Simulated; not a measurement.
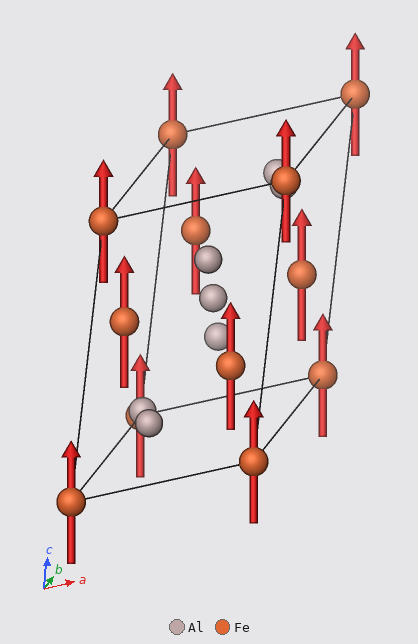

Structure drawing (spheres-only), viewed slightly off an axis. The lines enclose the simulation cell; boundary atoms appear with their images. Arrows are the site magnetic moments above 0.25 μB; longer means larger, and red and blue are up and down (without spin-orbit coupling the axis itself is arbitrary).

This is the state reached for AlFe. Setup: DFT PBE, scalar-relativistic, plane waves, PAW; a cutoff energy of 420 eV, a 10×8×8 grid in reciprocal space, Gaussian smearing of 0.1 eV, collinear spins.

How are the moments ordered?

Answer. Ferromagnetic (within this cell). Site moments: 5 Fe +1.7 to +2.0 μB. The net spin moment of the whole cell is 8.9 μB, including what lies between the atoms and on sites without an arrow.

Its origin is a structure listed in the Materials Project, with elements exchanged, so it need not be a known form of the compound. Atoms and cell were optimised with DFT PBE, scalar-relativistic, plane waves, PAW.

The PBE cell relaxation behind this (10 atoms in its input) needed 19 min on 2 threads of Arm Neoverse V2, with a peak memory of 3.3 GiB. The host was shared with other jobs. The program was a development build.
